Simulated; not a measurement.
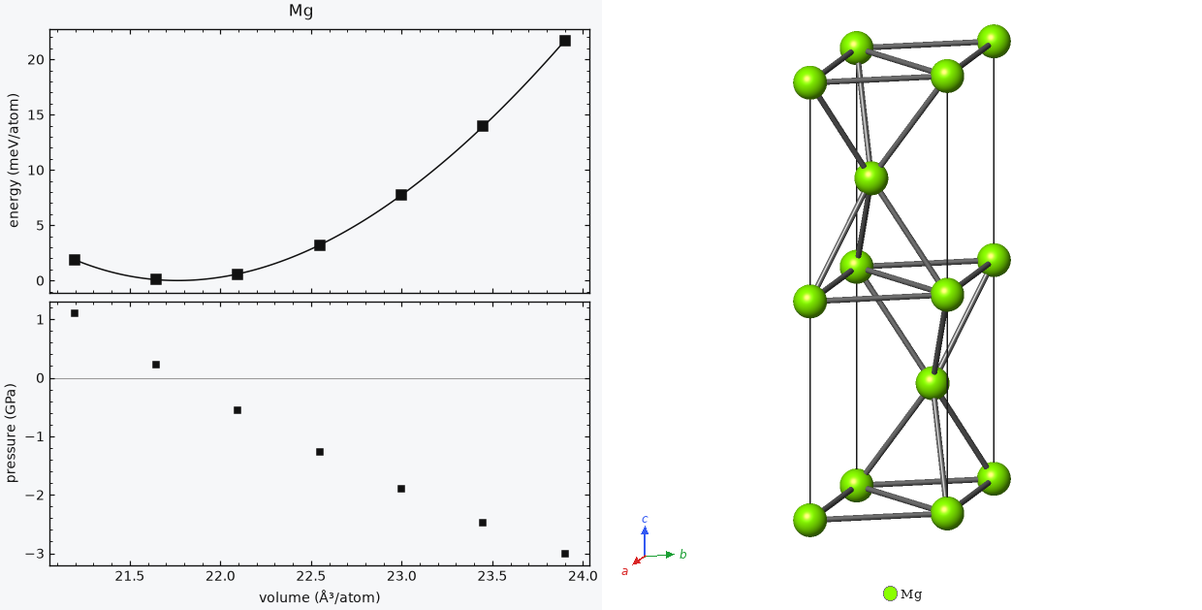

Calculation: all-electron LAPW DFT, no spin polarisation; energies at scaled volumes of the given cell, shape and fractions fixed, counted from the fit's minimum, third-order Birch-Murnaghan fit. Level: LDA.

| setting | value |
| --- | --- |
| k mesh | 10×10×3 |
| occupations | Fermi–Dirac |
| smearing width | 0.05 eV |
| potentials | all electron LAPW, scalar relativistic |
| program settings | basis error eV/atom 0.002 |

Starting cell:
```xyz
4
Lattice="3.1768 0.0000 0.0000 -1.5884 2.7512 0.0000 0.0000 0.0000 10.3189" Properties=species:S:1:pos:R:3 pbc="T T T"
Mg    1.5884    0.9171    7.7391
Mg    0.0000    0.0000    5.1594
Mg    0.0000    1.8341    2.5797
Mg    0.0000    0.0000    0.0000
```

Energy and pressure against volume for Mg, space group P6_3/mmc (No. 194). The conventional cell is drawn beside the plot.

A third-order Birch–Murnaghan fit gives V0 = 21.77 Å³/atom, B0 = 38.8 GPa and B′ = 4.0. The energy is 1.89 meV/atom at volume 21.19 Å³/atom and 21.69 meV/atom at 23.90 Å³/atom; the lowest computed point is at volume 21.65 Å³/atom (0.08 meV/atom). The pressure falls from 1.10 GPa at volume 21.19 Å³/atom to −3.00 GPa at 23.90 Å³/atom, and changes sign near 21.78 Å³/atom.

Keep in mind: the atomic fractions, and in a volume scan the shape, are frozen while scaling, which makes layered, chain and framework solids too stiff.

Time and hardware: the LDA equation of state behind this (4 atoms in its input) took 16 s of wall time on 2 threads of Arm Neoverse V2. The host was shared with other jobs. The program was a development build.
